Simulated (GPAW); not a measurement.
# Nb2AlC (P6_3/mmc) in GPAW: further runs

One crystal, Nb2AlC, is run at these levels: LDA, PBEsol; tasks: single point.

All numbers are computed with GPAW 26.7.0; they aren't measurements. Logs are shortened: lines on timing, memory, paths and dates and some standing lists are left out, and cuts for length are marked. The log counts tension as positive stress, the text compression.

## (1) The structure

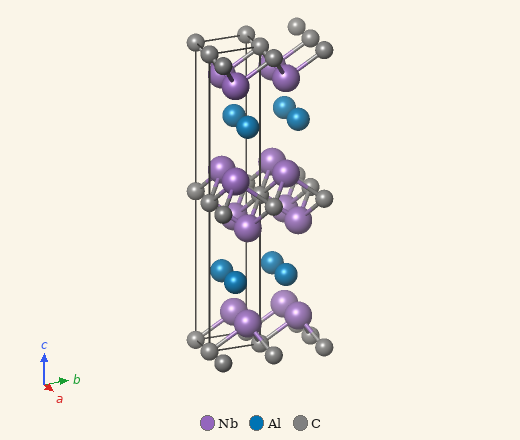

The structure, seen slightly off an axis (niobium purple, aluminium blue, carbon grey).

The cell is a database's computed one.

## (2) Single point, LDA

run.py

```python
from ase import Atoms
from ase.dft.bandgap import bandgap
from ase.io import write
from ase.units import GPa
from gpaw import GPAW, PW

atoms = Atoms(['Nb', 'Nb', 'Nb', 'Nb', 'Al', 'Al', 'C', 'C'],
              cell=[[3.1225695162, 0.0, 0.0],
                    [-1.5612847581, 2.7042245261, 0.0],
                    [0.0, 0.0, 13.93806553]],
              scaled_positions=[[0.3333333333, 0.6666666667, 0.4102514],
                                [0.6666666667, 0.3333333333, 0.9102514],
                                [0.6666666667, 0.3333333333, 0.5897486],
                                [0.3333333333, 0.6666666667, 0.0897486],
                                [0.6666666667, 0.3333333333, 0.25],
                                [0.3333333333, 0.6666666667, 0.75],
                                [0.0, 0.0, 0.5],
                                [0.0, 0.0, 0.0]],
              pbc=True)

calc = GPAW(mode=PW(600),
            xc='LDA',
            kpts={'size': (8, 8, 2), 'gamma': True},
            occupations={'name': 'fermi-dirac', 'width': 0.05},
            nbands=60,
            maxiter=120,
            txt='gpaw.txt')
atoms.calc = calc
energy = atoms.get_potential_energy()
forces = atoms.get_forces()
stress = atoms.get_stress()
calc.write('gs.gpw')
write('result.traj', atoms)
print(f'Energy: {energy:.6f} eV')
print('Forces (eV/A):')
print(forces.round(4))
print('Stress (GPa):', (stress / GPa).round(3))
print('Fermi level:', round(calc.get_fermi_level(), 4), 'eV')
print(f'Gap: {bandgap(calc)[0]:.4f} eV, direct: {bandgap(calc, direct=True)[0]:.4f} eV')
```

Potentials or basis: the program's PAW data sets (release 1.2.1) made for this functional, pw.

On the command line:

```console
> OMP_NUM_THREADS=1 python run.py
```

gpaw.txt:

```text
__  _  _
 | _ |_)|_||  |
 |__||  | ||/\| - 26.7.0

Input parameters:
  mode=PW(ecut=600.0),
  kpts=MonkhorstPack(size=(8, 8, 2), gamma=True),
  maxiter=120,
  nbands=60,
  occupations=Occupations(name='fermi-dirac', width=0.05),
  xc=XC(name='LDA')

Diagonalizing LCAO Hamiltonian
Converting LCAO to pw mode

            Nb

         Al

            Nb

       C Nb

            Al

         Nb

       C

Atoms  # Å, Bohr magnetons
|   | symbol |         x |        y |         z |    initial magnetic moments |
|---|--------|-----------|----------|-----------|-----------------------------|
| 0 |     Nb | -0.000000 | 1.802816 |  5.718111 | ( 0.0000,  0.0000,  0.0000) |
| 1 |     Nb |  1.561285 | 0.901408 | 12.687144 | ( 0.0000,  0.0000,  0.0000) |
| 2 |     Nb |  1.561285 | 0.901408 |  8.219955 | ( 0.0000,  0.0000,  0.0000) |
| 3 |     Nb | -0.000000 | 1.802816 |  1.250922 | ( 0.0000,  0.0000,  0.0000) |
| 4 |     Al |  1.561285 | 0.901408 |  3.484516 | ( 0.0000,  0.0000,  0.0000) |
| 5 |     Al | -0.000000 | 1.802816 | 10.453549 | ( 0.0000,  0.0000,  0.0000) |
| 6 |      C |  0.000000 | 0.000000 |  6.969033 | ( 0.0000,  0.0000,  0.0000) |
| 7 |      C |  0.000000 | 0.000000 |  0.000000 | ( 0.0000,  0.0000,  0.0000) |

Unit cell  # Å
| periodic |         x |        y |         z |   lengths |     angles |
|----------|-----------|----------|-----------|-----------|------------|
|      yes |  3.122570 | 0.000000 |  0.000000 |  3.122570 |  90.000000 |
|      yes | -1.561285 | 2.704225 |  0.000000 |  3.122570 |  90.000000 |
|      yes |  0.000000 | 0.000000 | 13.938066 | 13.938066 | 120.000000 |

Number of symmetries: 12
Symmetry operations  # r_c * U_cc + t_c -> r_c
|    | kind |            matrix            |
|----|------|------------------------------|
|  0 |  σ   |  1, 1, 0,  0,-1, 0,  0, 0, 1 |
|  1 |  S6  |  1, 1, 0, -1, 0, 0,  0, 0,-1 |
|  2 |  E   |  1, 0, 0,  0, 1, 0,  0, 0, 1 |
|  3 |  C2  |  1, 0, 0, -1,-1, 0,  0, 0,-1 |
|  4 |  C2  |  0, 1, 0,  1, 0, 0,  0, 0,-1 |
|  5 |  C3  |  0, 1, 0, -1,-1, 0,  0, 0, 1 |
|  6 |  S6  |  0,-1, 0,  1, 1, 0,  0, 0,-1 |
|  7 |  σ   |  0,-1, 0, -1, 0, 0,  0, 0, 1 |
|  8 |  σ   | -1, 0, 0,  1, 1, 0,  0, 0, 1 |
|  9 |  i   | -1, 0, 0,  0,-1, 0,  0, 0,-1 |
| 10 |  C3  | -1,-1, 0,  1, 0, 0,  0, 0, 1 |
| 11 |  C2  | -1,-1, 0,  0, 1, 0,  0, 0,-1 |

BZ-sampling:
  Number of BZ points: 128
  Number of IBZ points: 20

  Monkhorst-Pack size: [8, 8, 2]
  Monkhorst-Pack shift: [0.0625, 0.0625, 0.25]

K-points  # in reciprocal-cell coordinates
|     |                                coordinates |     weight |
|-----|--------------------------------------------|------------|
|   0 | (  0.00000000,   0.00000000,   0.00000000) | 0.00781250 |
|   1 | (  0.00000000,   0.00000000,   0.50000000) | 0.00781250 |
|   2 | (  0.12500000,   0.00000000,   0.00000000) | 0.04687500 |
|   3 | (  0.12500000,   0.00000000,   0.50000000) | 0.04687500 |
|   4 | (  0.25000000,  -0.12500000,   0.00000000) | 0.04687500 |
|   5 | (  0.25000000,  -0.12500000,   0.50000000) | 0.04687500 |
|   6 | (  0.25000000,   0.00000000,   0.00000000) | 0.04687500 |
|   7 | (  0.25000000,   0.00000000,   0.50000000) | 0.04687500 |
|   8 | (  0.37500000,  -0.12500000,   0.00000000) | 0.09375000 |
|   9 | (  0.37500000,  -0.12500000,   0.50000000) | 0.09375000 |
| ... |                                            |            |
|  19 | (  0.50000000,   0.50000000,   0.50000000) | 0.02343750 |

Plane wave coefficients: 3956
Cutoff: 600.0 eV

Spin-components: 1 (collinear spins)
Bands:           60
Projectors:      44
Spin-degeneracy: 2
Datatype:        complex128

Parallelization:
  kpt:    1
  domain: 1
  band:   1

Density:
  Valence electrons: 66.0
  Components: 1
  Grid points: [18 18 80]
  Charge: 0.0  # |e|

Potential:
  Grid points: [18 18 80]

species:
  Nb:
    name:    Niobium
    Z:       41.0
    valence: 13
    core:    28
    charge:  0.0  # [|e|]
    compensation charges:
      type: gauss
      rc: 0.40  # [Å]
      lmax: 2
    cutoffs:
      filter: 2.35  # [Å]
      core: 1.51  # [Å]
    projectors
    | kind |    occ | energy [eV] | rcut [Å] |
    |------|--------|-------------|----------|
    |   4s |  2.000 |     -58.430 |    1.323 |
    |   5s |  1.000 |      -4.193 |    1.323 |
    |   4p |  6.000 |     -34.616 |    1.323 |
    |   5p |  0.000 |      -1.221 |    1.323 |
    |   4d |  4.000 |      -3.208 |    1.244 |
    |    d |        |      24.003 |    1.244 |

    Using partial waves for Nb as LCAO basis

  Al:
    name:    Aluminium
    Z:       13.0
    valence: 3
    core:    10
    charge:  0.0  # [|e|]
    compensation charges:
      type: gauss
      rc: 0.34  # [Å]
      lmax: 2
    cutoffs:
      filter: 1.91  # [Å]
      core: 2.36  # [Å]
    projectors
    | kind |    occ | energy [eV] | rcut [Å] |
    |------|--------|-------------|----------|
    |   3s |  2.000 |      -7.830 |    1.085 |
    |   3p |  1.000 |      -2.783 |    1.085 |
    |    s |        |      19.382 |    1.085 |
    |    p |        |      24.428 |    1.085 |
    |    d |        |       0.000 |    1.085 |

    Using partial waves for Al as LCAO basis

  C:
    name:    Carbon
    Z:       6.0
    valence: 4
    core:    2
    charge:  0.0  # [|e|]
    compensation charges:
      type: gauss
      rc: 0.20  # [Å]
      lmax: 2
    cutoffs:
      filter: 1.14  # [Å]
      core: 1.14  # [Å]
    projectors
    | kind |    occ | energy [eV] | rcut [Å] |
    |------|--------|-------------|----------|
    |   2s |  2.000 |     -13.639 |    0.635 |
    |   2p |  2.000 |      -5.414 |    0.635 |
    |    s |        |      13.573 |    0.635 |
    |    p |        |      21.797 |    0.635 |
    |    d |        |       0.000 |    0.635 |

    Using partial waves for C as LCAO basis

Reference energy: -430376.567924  # eV

eigensolver:
  PPCG
  Converge bands: occupied
  niter=2

density mixing:
  MSR1-Mixer
  Pratt-step length: 0.05
  Maximum mixing coefficient: 0.75
  Old densities: 10
  SVD Regularization: 0.005
  Good broyden scale: 1.0
  Trust region scale: 1.0
  Backstep threshold: 4.0
  History deletion threshold: 6.0
  Fourier metric: weight=20.0, sigma=0.015

occupation numbers:
  Fermi-Dirac:
    width: 0.0500  # eV

poisson solver:
  ecut: 4800.0  # eV

xc functional:
  name: None

convergence criteria:
- Maximum [total energy] change in last 3 cyles: 0.0005 eV / valence electron
- Maximum integral of absolute [dens]ity change: 0.0001 electrons / valence electron
- Maximum integral of absolute [eigenst]ate change: 4e-08 eV^2 / valence electron
maximum number of iterations: 120

SCF iterations
|iter     | |      energy | eigst |  dens |
|---------|-|-------------|-------|-------|
|iter:   1| |  -88.206255 | +0.26 |       |
|iter:   2| |  -85.602226 | -1.59 | -0.85 |
|iter:   3| |  -79.283199 | -0.48 | -0.90 |
|iter:   4| |  -79.318425 | -1.63 | -1.53 |
|iter:   5| |  -78.988177 | -2.33 | -1.63 |
|iter:   6| |  -78.971682 | -3.02 | -1.90 |
|iter:   7| |  -78.970442c| -4.00 | -2.65 |
|iter:   8| |  -78.970385c| -5.43 | -3.30 |
|iter:   9| |  -78.970388c| -6.83 | -3.98 |
|iter:  10| |  -78.970411c| -7.81c| -4.62c|

Converged in 10 steps
Energy contributions relative to reference atoms: (reference = -430376.567924)

Energy contributions:
  Kinetic:          14.073555
  Coulomb:         -33.923760
  Zero:             -0.386665
  External:          0.000000
  Xc:              -58.713392
  Entropy:          -0.040299
  Spinorbit:         0.000000
  ----------------------------
  Free energy:     -78.990560
  Extrapolated:    -78.970411

dipole moment: (-6.199365, -10.737615, -27.671811)  # |e|*Ang

Fermi level: 10.055
Eigenvalues  # (at kpt = [0.000, 0.000, 0.000])
| band index |      eig [eV] | occ [0-2] |
|------------|---------------|-----------|
|          0 |       -44.939 |     2.000 |
|        ... |               |           |
|         26 |         7.473 |     2.000 |
|         27 |         8.301 |     2.000 |
|         28 |         8.582 |     2.000 |
|         29 |         9.169 |     2.000 |
|         30 |         9.733 |     1.997 |
|         31 |         9.733 |     1.997 |
[... 8 lines left out ...]
|         40 |        12.111 |     0.000 |
|         41 |        12.111 |     0.000 |
|        ... |               |           |
|         59 |        22.069 |     0.000 |

No gap
No difference between direct/indirect transitions

Forces  # eV/Ang
|        x |        y |        z |
|----------|----------|----------|
|  0.00000 |  0.00000 |  0.94428 |  # Nb   0
| -0.00000 |  0.00000 |  0.94724 |  # Nb   1
|  0.00000 |  0.00000 | -0.94428 |  # Nb   2
|  0.00000 |  0.00000 | -0.94724 |  # Nb   3
|  0.00000 |  0.00000 |  0.00268 |  # Al   4
|  0.00000 |  0.00000 | -0.00268 |  # Al   5
| -0.00000 |  0.00000 |  0.00000 |  # C    6
|  0.00000 | -0.00000 |  0.00000 |  # C    7

Stress tensor  # eV/Ang^3
|         x |         y |        z |
|-----------|-----------|----------|
|  0.063071 | -0.000000 | 0.000000 |
| -0.000000 |  0.063071 | 0.000000 |
|  0.000000 |  0.000000 | 0.071613 |

# Writing to gs.gpw (mode='')
```

Run time: 44 s. Hardware: 1 thread of AMD EPYC 9R45 (Zen 5), shared host; peak memory 0.29 GiB.

Results:

```yaml
Free_energy: -78.9906 eV
Pressure: -10.6 GPa
Largest_force: 0.947 eV/Å
Band_gap_on_the_k_mesh: none (metal or under the smearing width)
```

Forces in eV/Å, atoms in the order of the input:
```
Nb   0.000  0.000  0.944
Nb   0.000  0.000  0.947
Nb   0.000  0.000 -0.944
Nb   0.000  0.000 -0.947
Al   0.000  0.000  0.003
Al   0.000  0.000 -0.003
C    0.000  0.000  0.000
C    0.000  0.000  0.000
```

Caveat: the cutoff is short for stress and forces, so pressures can be off by a GPa or more.

## (3) Single point, PBEsol

Changes to run.py since step 2:

```diff
@@ -4,3 +4,5 @@
 from ase.units import GPa
-from gpaw import GPAW, PW
+from gpaw import GPAW, PW, setup_paths
+
+setup_paths.insert(0, '.')
 
@@ -21,3 +23,3 @@
 calc = GPAW(mode=PW(600),
-            xc='LDA',
+            xc='PBEsol',
             kpts={'size': (8, 8, 2), 'gamma': True},
```

Potentials or basis: PAW data sets generated in the run's folder for this functional, pw.

On the command line:

```console
> gpaw-setup -f PBEsol Al C Nb
> OMP_NUM_THREADS=1 python run.py
```

gpaw.txt:

```text
__  _  _
 | _ |_)|_||  |
 |__||  | ||/\| - 26.7.0

Input parameters:
  mode=PW(ecut=600.0),
  kpts=MonkhorstPack(size=(8, 8, 2), gamma=True),
  maxiter=120,
  nbands=60,
  occupations=Occupations(name='fermi-dirac', width=0.05),
  xc=XC(name='PBEsol')

Diagonalizing LCAO Hamiltonian
Converting LCAO to pw mode

            Nb

         Al

            Nb

       C Nb

            Al

         Nb

       C

Atoms  # Å, Bohr magnetons
|   | symbol |         x |        y |         z |    initial magnetic moments |
|---|--------|-----------|----------|-----------|-----------------------------|
| 0 |     Nb | -0.000000 | 1.802816 |  5.718111 | ( 0.0000,  0.0000,  0.0000) |
| 1 |     Nb |  1.561285 | 0.901408 | 12.687144 | ( 0.0000,  0.0000,  0.0000) |
| 2 |     Nb |  1.561285 | 0.901408 |  8.219955 | ( 0.0000,  0.0000,  0.0000) |
| 3 |     Nb | -0.000000 | 1.802816 |  1.250922 | ( 0.0000,  0.0000,  0.0000) |
| 4 |     Al |  1.561285 | 0.901408 |  3.484516 | ( 0.0000,  0.0000,  0.0000) |
| 5 |     Al | -0.000000 | 1.802816 | 10.453549 | ( 0.0000,  0.0000,  0.0000) |
| 6 |      C |  0.000000 | 0.000000 |  6.969033 | ( 0.0000,  0.0000,  0.0000) |
| 7 |      C |  0.000000 | 0.000000 |  0.000000 | ( 0.0000,  0.0000,  0.0000) |

Unit cell  # Å
| periodic |         x |        y |         z |   lengths |     angles |
|----------|-----------|----------|-----------|-----------|------------|
|      yes |  3.122570 | 0.000000 |  0.000000 |  3.122570 |  90.000000 |
|      yes | -1.561285 | 2.704225 |  0.000000 |  3.122570 |  90.000000 |
|      yes |  0.000000 | 0.000000 | 13.938066 | 13.938066 | 120.000000 |

Number of symmetries: 12
Symmetry operations  # r_c * U_cc + t_c -> r_c
|    | kind |            matrix            |
|----|------|------------------------------|
|  0 |  σ   |  1, 1, 0,  0,-1, 0,  0, 0, 1 |
|  1 |  S6  |  1, 1, 0, -1, 0, 0,  0, 0,-1 |
|  2 |  E   |  1, 0, 0,  0, 1, 0,  0, 0, 1 |
|  3 |  C2  |  1, 0, 0, -1,-1, 0,  0, 0,-1 |
|  4 |  C2  |  0, 1, 0,  1, 0, 0,  0, 0,-1 |
|  5 |  C3  |  0, 1, 0, -1,-1, 0,  0, 0, 1 |
|  6 |  S6  |  0,-1, 0,  1, 1, 0,  0, 0,-1 |
|  7 |  σ   |  0,-1, 0, -1, 0, 0,  0, 0, 1 |
|  8 |  σ   | -1, 0, 0,  1, 1, 0,  0, 0, 1 |
|  9 |  i   | -1, 0, 0,  0,-1, 0,  0, 0,-1 |
| 10 |  C3  | -1,-1, 0,  1, 0, 0,  0, 0, 1 |
| 11 |  C2  | -1,-1, 0,  0, 1, 0,  0, 0,-1 |

BZ-sampling:
  Number of BZ points: 128
  Number of IBZ points: 20

  Monkhorst-Pack size: [8, 8, 2]
  Monkhorst-Pack shift: [0.0625, 0.0625, 0.25]

K-points  # in reciprocal-cell coordinates
[... 103 lines left out ...]
    |------|--------|-------------|----------|
    |   2s |  2.000 |     -13.648 |    0.635 |
    |   2p |  2.000 |      -5.232 |    0.635 |
    |    s |        |      13.563 |    0.635 |
    |    p |        |      21.979 |    0.635 |
    |    d |        |       0.000 |    0.635 |

    Using partial waves for C as LCAO basis

Reference energy: -430620.627377  # eV

eigensolver:
  PPCG
  Converge bands: occupied
  niter=2

density mixing:
  MSR1-Mixer
  Pratt-step length: 0.05
  Maximum mixing coefficient: 0.75
  Old densities: 10
  SVD Regularization: 0.005
  Good broyden scale: 1.0
  Trust region scale: 1.0
  Backstep threshold: 4.0
  History deletion threshold: 6.0
  Fourier metric: weight=20.0, sigma=0.015

occupation numbers:
  Fermi-Dirac:
    width: 0.0500  # eV

poisson solver:
  ecut: 4800.0  # eV

xc functional:
  name: PBEsol with 2 nearest neighbor stencil

convergence criteria:
- Maximum [total energy] change in last 3 cyles: 0.0005 eV / valence electron
- Maximum integral of absolute [dens]ity change: 0.0001 electrons / valence electron
- Maximum integral of absolute [eigenst]ate change: 4e-08 eV^2 / valence electron
maximum number of iterations: 120

SCF iterations
|iter     | |      energy | eigst |  dens |
|---------|-|-------------|-------|-------|
|iter:   1| |  -85.446694 | +0.26 |       |
|iter:   2| |  -82.920759 | -1.58 | -0.84 |
|iter:   3| |  -76.704117 | -0.48 | -0.89 |
|iter:   4| |  -76.820610 | -1.60 | -1.53 |
|iter:   5| |  -76.419936 | -2.28 | -1.60 |
|iter:   6| |  -76.409537 | -2.98 | -1.89 |
|iter:   7| |  -76.408427c| -3.99 | -2.66 |
|iter:   8| |  -76.408376c| -5.34 | -3.29 |
|iter:   9| |  -76.408381c| -6.79 | -3.98 |
|iter:  10| |  -76.408395c| -7.94c| -4.46c|

Converged in 10 steps
Energy contributions relative to reference atoms: (reference = -430620.627377)

Energy contributions:
  Kinetic:          14.340743
  Coulomb:         -34.432154
  Zero:             -0.365156
  External:          0.000000
  Xc:              -55.931809
  Entropy:          -0.040038
  Spinorbit:         0.000000
  ----------------------------
  Free energy:     -76.428414
  Extrapolated:    -76.408395

dipole moment: (-6.207231, -10.751240, -27.706919)  # |e|*Ang

Fermi level: 10.203
Eigenvalues  # (at kpt = [0.000, 0.000, 0.000])
| band index |      eig [eV] | occ [0-2] |
|------------|---------------|-----------|
|          0 |       -44.841 |     2.000 |
|        ... |               |           |
|         26 |         7.572 |     2.000 |
|         27 |         8.430 |     2.000 |
|         28 |         8.714 |     2.000 |
|         29 |         9.318 |     2.000 |
|         30 |         9.885 |     1.997 |
|         31 |         9.885 |     1.997 |
[... 8 lines left out ...]
|         40 |        12.276 |     0.000 |
|         41 |        12.276 |     0.000 |
|        ... |               |           |
|         59 |        22.142 |     0.000 |

No gap
No difference between direct/indirect transitions

Forces  # eV/Ang
|        x |        y |        z |
|----------|----------|----------|
| -0.00000 |  0.00000 |  0.76259 |  # Nb   0
|  0.00000 |  0.00000 |  0.76051 |  # Nb   1
| -0.00000 |  0.00000 | -0.76259 |  # Nb   2
| -0.00000 |  0.00000 | -0.76051 |  # Nb   3
| -0.00000 |  0.00000 | -0.00224 |  # Al   4
| -0.00000 | -0.00000 |  0.00224 |  # Al   5
|  0.00000 |  0.00000 |  0.00000 |  # C    6
|  0.00000 |  0.00000 |  0.00000 |  # C    7

Stress tensor  # eV/Ang^3
|         x |         y |        z |
|-----------|-----------|----------|
|  0.039869 | -0.000000 | 0.000000 |
| -0.000000 |  0.039869 | 0.000000 |
|  0.000000 |  0.000000 | 0.044658 |

# Writing to gs.gpw (mode='')
```

It took 47 s on 1 thread of AMD EPYC 9R45 (Zen 5), shared host; peak memory 0.29 GiB.

What came out:

```
Free energy            : -76.4284 eV
Pressure               : -6.6 GPa
Largest force          : 0.763 eV/Å
Band gap on the k mesh : none (metal or under the smearing width)
```

Forces on the atoms (eV/Å):
```
Nb   0.000  0.000  0.763
Nb   0.000  0.000  0.761
Nb   0.000  0.000 -0.763
Nb   0.000  0.000 -0.761
Al   0.000  0.000 -0.002
Al   0.000  0.000  0.002
C    0.000  0.000  0.000
C    0.000  0.000  0.000
```

Stress tensor (GPa, compression positive):
```
-6.39  0.00  0.00
 0.00 -6.39  0.00
 0.00  0.00 -7.16
```

Levels at points of the mesh, in eV from the Fermi level:
| k point | band 31 | band 32 | band 33 | band 34 | band 35 | band 36 |
| --- | --- | --- | --- | --- | --- | --- |
| (0.00, 0.00, 0.00) | -0.32 | -0.32 | -0.29 | -0.29 | 1.02 | 1.02 |
| (0.00, 0.00, 0.50) | -0.31 | -0.31 | -0.30 | -0.30 | 1.07 | 1.07 |
| (0.50, 0.50, 0.00) | -1.41 | -1.30 | 1.07 | 1.42 | 1.65 | 1.73 |
| (0.50, 0.50, 0.50) | -1.35 | -1.35 | 1.48 | 1.49 | 1.61 | 1.62 |

Caveat: the cutoff is short for stress and forces, so pressures can be off by a GPa or more.
